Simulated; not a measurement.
# Single-point calculation, with input and output: In8As8HF (part 1 of 2)

- system: In8As8HF (slab, 18 atoms in the cell)
- method: DFT PBE+D3(BJ), scalar-relativistic, plane waves, PAW, no spin polarisation

The structure derives from an entry of the Crystallography Open Database. It belongs to a series of runs on one base structure; here: the whole at its places in the relaxed adsorbed structure. Figures and captions count atoms from 1; the log counts them from 0 in places.

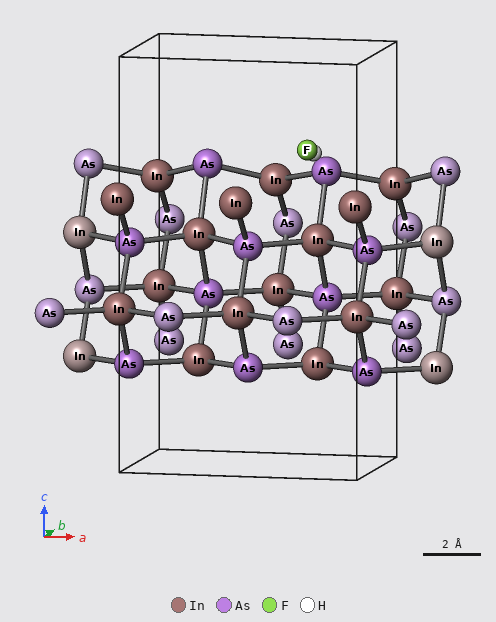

The structure (ball-and-stick view of the cell of the calculation, with the vacuum cut short, seen slightly off an axis; neighbours outside the cell are drawn fainter). An atom can appear more than once, as a periodic image.

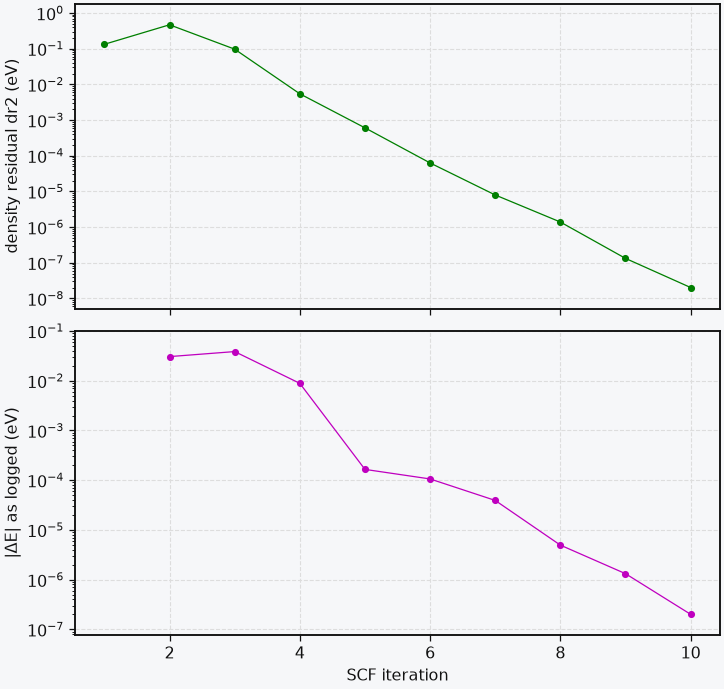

Convergence of the self-consistent field: density residual dr2 and size of the energy change against the SCF iteration. The residual comes down, with one marked jump up, by a factor of about 4, at step 2.

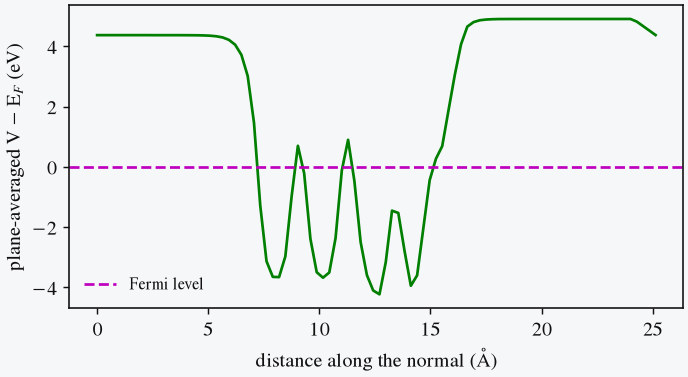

Plane average of the electrostatic potential energy of an electron across the cell, from the Fermi level. The vacuum level lies 4.91 eV above the Fermi level on the upper side and 4.37 eV on the lower.

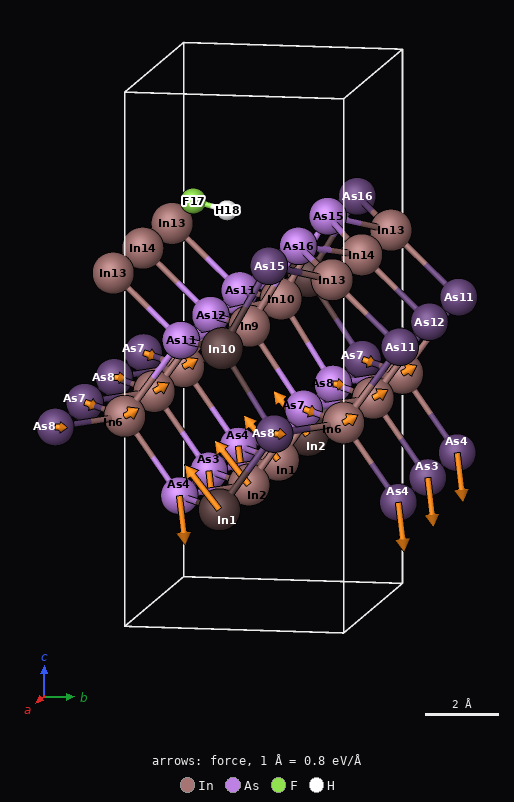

Forces on the atoms as orange arrows (ball-and-stick view of the cell of the calculation, with the vacuum cut short, seen slightly off an axis; neighbours outside the cell are drawn fainter; atoms are numbered from 1 in the order of the input); the smallest are left out. The largest act on In1 (1.27 eV/Å); In2 (1.26 eV/Å); As3, As4 (1.14 eV/Å); In5, In6 (0.40 eV/Å). The geometry is not a stationary point of this energy.

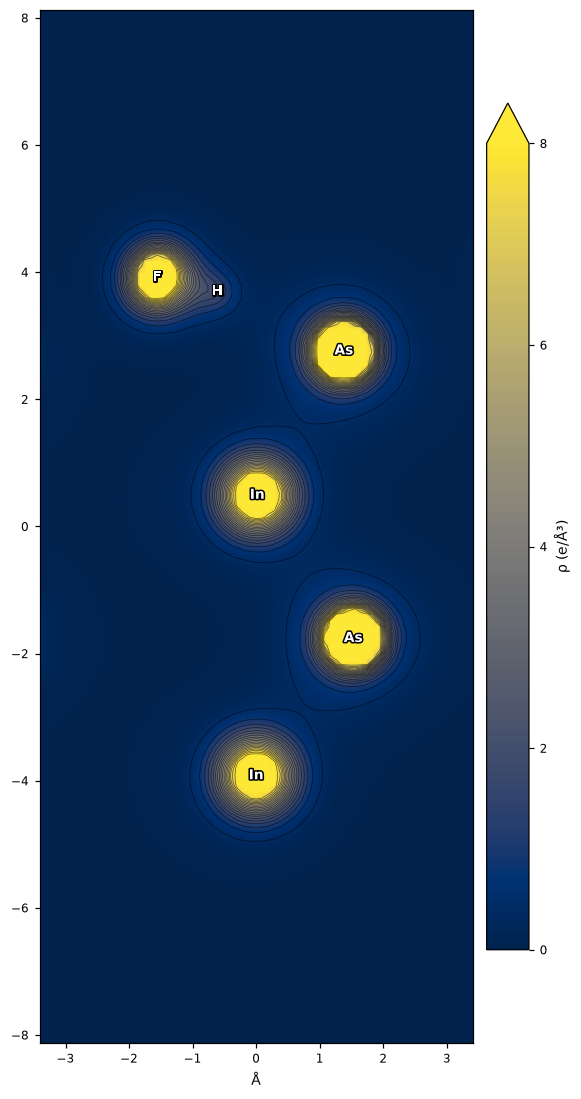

Valence electron density on the (100) plane of the calculation cell, a cut from vacuum to vacuum. Atoms in the plane: In, As, F and H. F–H (0.97 Å): ρ at the midpoint is about 4.3 e/Å³. In–As (2.65 Å): ρ is about 0.39 e/Å³ halfway. In–As (2.71 Å): ρ at the midpoint is about 0.35 e/Å³. The density dies away to nearly zero in the vacuum. The fields are those of the smooth PAW valence density.

The input and output of the run follow.

### Input file
```yaml
crystal:
  lattice:
    - [8.6438581907, 0.0, 0.0]
    - [0.0, 6.1121307423, 0.0]
    - [0.0, 0.0, 25.4129936431]
  atoms:
    - { symbol: In, position: [0.25, 0.5, 0.3147995908] }
    - { symbol: In, position: [0.75, 0.5, 0.3147995908] }
    - { symbol: As, position: [0.5, 0.25, 0.3147995908] }
    - { symbol: As, position: [0.0, 0.25, 0.3147995908] }
    - { symbol: In, position: [0.5, 0.0, 0.3998334353] }
    - { symbol: In, position: [0.0, 0.0, 0.3998334353] }
    - { symbol: As, position: [0.75, 0.75, 0.3998334353] }
    - { symbol: As, position: [0.25, 0.75, 0.3998334353] }
    - { symbol: In, position: [0.75, 0.5028142815, 0.4884326863] }
    - { symbol: In, position: [0.25, 0.5119576195, 0.491081933] }
    - { symbol: As, position: [0.0015225689, 0.2571752094, 0.4850782291] }
    - { symbol: As, position: [0.4984774311, 0.2571752094, 0.4850782291] }
    - { symbol: In, position: [0.0012261507, -0.0521905283, 0.5560573902] }
    - { symbol: In, position: [0.4987738493, -0.0521905283, 0.5560573902] }
    - { symbol: As, position: [0.25, 0.7258265749, 0.5831741947] }
    - { symbol: As, position: [0.75, 0.7258858961, 0.5778102982] }
    - { symbol: F, position: [0.75, 0.2459740218, 0.6234641891] }
    - { symbol: H, position: [0.75, 0.4002297756, 0.6143717383] }
basis:
  ecutwfc: 420
kpoints:
  mp_grid: { grid: [2, 3, 1] }
hamiltonian:
  xc: pbe
  dispersion: d3bj
scf:
  occupations: { method: gaussian, width: 0.1 }
output:
  forces: true
  eigenvalues: true
  write_density: true
  volumetric_format: npy
efield:
  axis: 3
  dipole_correction: true
  ramp_width: 0.04
```

Launched with:
```bash
dft run input.yaml --threads 4 --pin off --max-ram 10240MiB --backend cpu --events-out ev --progress --plain --runs-dir out
```

### The program's output
```
Engine: dft, x86_64-unknown-linux-gnu
Pseudopotentials: kind: paw
Pseudopotential: In, paw, valence charge 13, recommended cutoff 420 eV (normal), In.paw
Pseudopotential: As, paw, valence charge 15, recommended cutoff 420 eV (normal), As.paw
Pseudopotential: F, paw, valence charge 7, recommended cutoff 420 eV (normal), F.paw
Pseudopotential: H, paw, valence charge 1, recommended cutoff 420 eV (normal), H.paw
Functional definition: PBE
  parameter kappa = 0.804
  parameter beta = 0.06672455060314922
  exchange = pbe_x(kappa = kappa, mu = beta*pi^2/3)
  correlation = pbe_c(beta = beta)
Crystal: 18 atoms, lattice volume = 1342.629 Å³
Basis set: ecut = 420 eV, 26241 PW (Γ), exchange–correlation on 120×90×360 points (8 copies of the dense FFT grid, shifted against one another)
Bands: 140, of which v1, the nominal top of the filled ones, is band 116 counted from 1 (115 counted from 0)
Symmetry: 2 space group operations
Space group: Pm (ITA 6), of the structure as read, at distance tolerance 1.1e-4 Å
k-points: 4 of 6 (time reversal used)
Non-local potential: In, projectors of the file, l = 0: 2, l = 1: 2, l = 2: 2, l = 3: 2
Non-local potential: As, projectors of the file, l = 0: 2, l = 1: 2, l = 2: 3, l = 3: 1
Non-local potential: F, projectors of the file, l = 0: 2, l = 1: 2, l = 2: 1
Non-local potential: H, projectors of the file, l = 0: 2, l = 1: 1
PAW form: soft (Blöchl's): semilocal exchange-correlation on the pseudo side does not see the compensation charge
PAW one-centre angular grid: In, 590 points (default); XC on 64 Gauss nodes
PAW one-centre angular grid: As, 590 points (default); XC on 64 Gauss nodes
PAW one-centre angular grid: F, 110 points (default); XC on 64 Gauss nodes
PAW one-centre angular grid: H, 110 points (default); XC on 64 Gauss nodes
Initial density: superposition of atomic densities (neutral atoms: chi_scale 0, normalization atom), corrected by the library's trained network
Initial wavefunctions: pseudopotential atomic-orbital guess
Functional: x = pbe(κ = 0.804, μ = 0.2195149727645171), c = pbe(β = 0.06672455060314922)
SCF iter   1: F=—  HF=-84459.606169 eV  |F-HF|=—  |Δ(HF+E_count)|=         —  Δρ=1.51e-3  dr2=1.33e-1  ethr=1.77e-3  p=-0.098 e·Å  D=-1.33e-2 V/Å  ΔV_dip=0.34 eV  dr2_dipole=2.90e-2  V_vac-E_F(+/−)=4.81/4.47 eV  ⟨swp⟩=6.2  Hψ=2276  notcnv=0  defer=19
efield: sawtooth ramp at fractional position 0.9491 (placed from the atoms, in the widest stretch of the axis that holds none; the zero of the levels goes with the place), width 0.0400; the density the first Hamiltonian is built on has a dipole p = -0.098 e·Å; the dipole correction subtracts the counter field D = -1.33e-2 V/Å, which shifts the + side's vacuum level by +0.34 eV against the − side's; the planar-averaged density in the ramp window peaks in size at 1.2e-6 e/Å³
preconditioner: auto → Resta (q_TF=auto, 2.036 Å⁻¹)  ε∞=1.9  [insulator: Δε(μ)=0.469 eV  Ē_g=13.219 eV  σ=0.100 eV  W_gap=1.00  n_scr=178 (ndim 8)  ℏωp=12.4 eV  f_vac=0.614  D(μ)=0.02/eV (n_scr^D=0)  ε∞_Penn≈1.9  vacuum switching on, ρ_ref=1.3e-2 e/Å³]
SCF iter   2: F=—  HF=-84459.636732 eV  |F-HF|=—  |Δ(HF+E_count)|=   3.06e-2  Δρ=1.41e-3  dr2=4.68e-1  ethr=5.74e-5  p=-0.284 e·Å  D=-3.83e-2 V/Å  ΔV_dip=0.97 eV  dr2_dipole=2.11e-1  V_vac-E_F(+/−)=5.16/4.19 eV  ⟨swp⟩=2.2  Hψ=958  notcnv=0  defer=62
SCF iter   3: F=—  HF=-84459.598089 eV  |F-HF|=—  |Δ(HF+E_count)|=   3.86e-2  Δρ=7.52e-4  dr2=9.71e-2  ethr=5.74e-5  p=-0.098 e·Å  D=-1.33e-2 V/Å  ΔV_dip=0.34 eV  dr2_dipole=4.08e-2  V_vac-E_F(+/−)=4.80/4.47 eV  ⟨swp⟩=2.0  Hψ=600  notcnv=0  defer=62
SCF iter   4: F=—  HF=-84459.589218 eV  |F-HF|=—  |Δ(HF+E_count)|=   8.87e-3  Δρ=3.34e-4  dr2=5.45e-3  ethr=4.18e-5  p=-0.144 e·Å  D=-1.94e-2 V/Å  ΔV_dip=0.49 eV  dr2_dipole=1.50e-3  V_vac-E_F(+/−)=4.88/4.39 eV  ⟨swp⟩=1.0  Hψ=644  notcnv=0  defer=27
SCF iter   5: F=—  HF=-84459.589383 eV  |F-HF|=—  |Δ(HF+E_count)|=   1.65e-4  Δρ=1.27e-4  dr2=6.06e-4  ethr=2.35e-6  p=-0.155 e·Å  D=-2.09e-2 V/Å  ΔV_dip=0.53 eV  dr2_dipole=2.10e-5  V_vac-E_F(+/−)=4.91/4.38 eV  ⟨swp⟩=2.0  Hψ=589  notcnv=0  defer=27
SCF iter   6: F=—  HF=-84459.589489 eV  |F-HF|=—  |Δ(HF+E_count)|=   1.06e-4  Δρ=5.11e-5  dr2=6.29e-5  ethr=2.61e-7  p=-0.157 e·Å  D=-2.11e-2 V/Å  ΔV_dip=0.54 eV  dr2_dipole=4.27e-8  V_vac-E_F(+/−)=4.91/4.37 eV  ⟨swp⟩=2.0  Hψ=593  notcnv=0  defer=27
SCF iter   7: F=—  HF=-84459.589450 eV  |F-HF|=—  |Δ(HF+E_count)|=   3.92e-5  Δρ=2.10e-5  dr2=7.96e-6  ethr=2.71e-8  p=-0.156 e·Å  D=-2.11e-2 V/Å  ΔV_dip=0.54 eV  dr2_dipole=1.48e-9  V_vac-E_F(+/−)=4.91/4.37 eV  ⟨swp⟩=2.5  Hψ=636  notcnv=0  defer=27
SCF iter   8: F=—  HF=-84459.589455 eV  |F-HF|=—  |Δ(HF+E_count)|=   4.95e-6  Δρ=9.06e-6  dr2=1.39e-6  ethr=3.43e-9  p=-0.156 e·Å  D=-2.11e-2 V/Å  ΔV_dip=0.54 eV  dr2_dipole=3.00e-9  V_vac-E_F(+/−)=4.91/4.37 eV  ⟨swp⟩=2.0  Hψ=685  notcnv=0  defer=27
SCF iter   9: F=—  HF=-84459.589456 eV  |F-HF|=—  |Δ(HF+E_count)|=   1.32e-6  Δρ=2.87e-6  dr2=1.33e-7  ethr=5.98e-10  p=-0.156 e·Å  D=-2.11e-2 V/Å  ΔV_dip=0.54 eV  dr2_dipole=1.83e-10  V_vac-E_F(+/−)=4.91/4.37 eV  ⟨swp⟩=2.0  Hψ=781  notcnv=0  defer=27
SCF iter  10: F=-84459.589456 eV  HF=-84459.589456 eV  |F-HF|=5.18e-9  |Δ(HF+E_count)|=   2.01e-7  Δρ=9.27e-7  dr2=2.03e-8  ethr=4.31e-11  p=-0.156 e·Å  D=-2.11e-2 V/Å  ΔV_dip=0.54 eV  dr2_dipole=2.00e-11  V_vac-E_F(+/−)=4.91/4.37 eV  ⟨swp⟩=15.2  Hψ=2613  notcnv=0
SCF 1 converged in 10 iterations: F = -84459.589456 eV  dr2 = 2.03e-8
  greatest PAW one-centre occupation: 0.999 electrons in one spin orbital (limit 2), on the As atom at site 14 (counted from 0), in its partial waves of l = 2
SCF converged after 10 iterations
Free energy (F): -84459.589456 eV
Harris-Foulkes:  -84459.589456 eV  (|F-HF|=5.18e-9)
Internal energy: -84459.589358 eV  (E = F + TS)
E sigma→0 (E₀):  -84459.589407 eV
Entropy (-TS):   -0.000099 eV (-0.005 meV/atom)
Fermi energy:    -0.411282 eV
Dipole field:    D = -0.021087 V/Å  (p = -0.156462 e·Å, saw-weighted, corrected)
Work function:   Φ+ = 4.9087 eV   Φ− = 4.3728 eV
Levels:          The Fermi level and band energies are counted from a zero that moves with the ramp; work functions are not
```

The PBE+D3(BJ) single point behind this (18 atoms in its input) took 7.5 s of wall time on 4 threads of AMD EPYC 9R45 (Zen 5), with a peak memory of 3.1 GiB. The host was shared, so the time is rough. The program was a development build.
